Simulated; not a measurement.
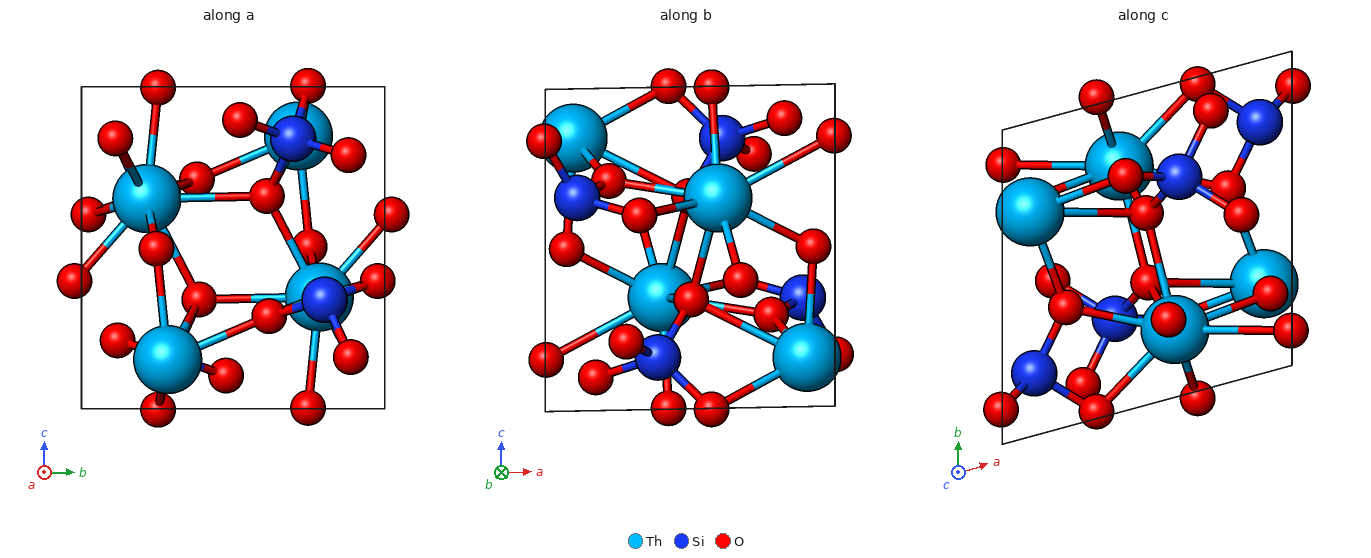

This ball-and-stick model is shown along the a axis, along the b axis and along the c axis. The outline marks the conventional unit cell.

Unit-cell dimensions: a = 6.55 Å, b = 6.85 Å, c = 7.02 Å, α = 89.70°, β = 88.85°, γ = 74.76°.

Counted as bonded: O–Si up to 2.05 Å, O–Th up to 3.05 Å (cut-off distances).

Q: What is the formula unit?

A: ThSiO$_{4}$. The cell holds 4 Th, 4 Si, 16 O, counting shared atoms by their share.

Q: Describe the coordination of Si.

A: Four O in a distorted tetrahedral arrangement at about 1.6 Å.

Q: In how many dimensions do the bonds extend?

A: The bonds build a three-dimensional framework.

The structure was taken from a structure as deposited in the Crystallography Open Database. The cell was then strained or its atoms displaced on purpose. It was run through an electronic-structure code as a DFT input.

Run time: the PBE single point behind this (24 atoms in its input) took 24 s (wall time) on 8 threads of Arm Neoverse N1. The host was shared with other jobs. The program was a development build.
